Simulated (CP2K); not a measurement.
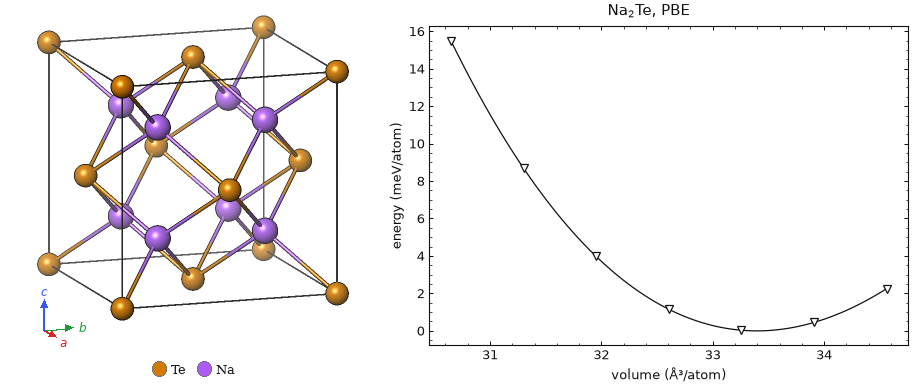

The picture above shows the energy against volume for Na₂Te, space group Fm-3m (No. 225). The conventional cell is drawn beside the plot.

Starting cell:
```
Te Na
1.0
     5.17178    0.00000    0.00000
     2.58589    4.47889    0.00000
     2.58589    1.49296    4.22274
Te Na
1 2
Direct
  0.00000 0.00000 0.00000
  0.75000 0.75000 0.75000
  0.25000 0.25000 0.25000
```

How it was computed, with CP2K 2026.2: DFT in Gaussian orbitals with a plane-wave density, no spin polarisation; energies at scaled volumes of the given cell, shape and fractions fixed, counted from the fit's minimum, third-order Birch-Murnaghan fit. Level: PBE.

k mesh 6×6×6; occupations Fermi–Dirac; smearing width 0.05 eV; potentials GTH PBE with UZH TZVP basis; density cutoff 18370 eV; program settings ngrids 5, basis sets Te TZVP-MOLOPT-PBE-GTH-q6, basis sets Na TZVP-MOLOPT-PBE-GTH-q9, cutoff ry 1350 Ry, rel cutoff ry 60 Ry.

This calculation gives: equilibrium volume 33.40 Å³/atom and bulk modulus 18.9 GPa.

Now the level changes from PBE to PBEsol. The second calculation uses smearing width 0.0259 eV. What happens?

The equilibrium volume falls from 33.40 to 32.63 Å³/atom (−2.3 %) and the bulk modulus rises from 18.9 to 19.6 GPa (+3.7 %).

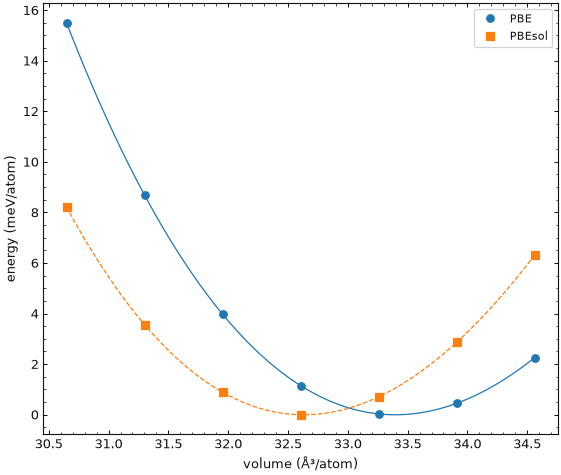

The two results together.

V0 and the bulk modulus come from third-order Birch–Murnaghan fits.

Wall-clock times with 3 atoms in the input: PBE equation of state, 3.7 min on one thread of Arm Neoverse V2; PBEsol equation of state, 7.4 min on one thread of AMD EPYC 7R43 (Zen 3). This isn't a like-for-like benchmark. The hosts were shared with other jobs.
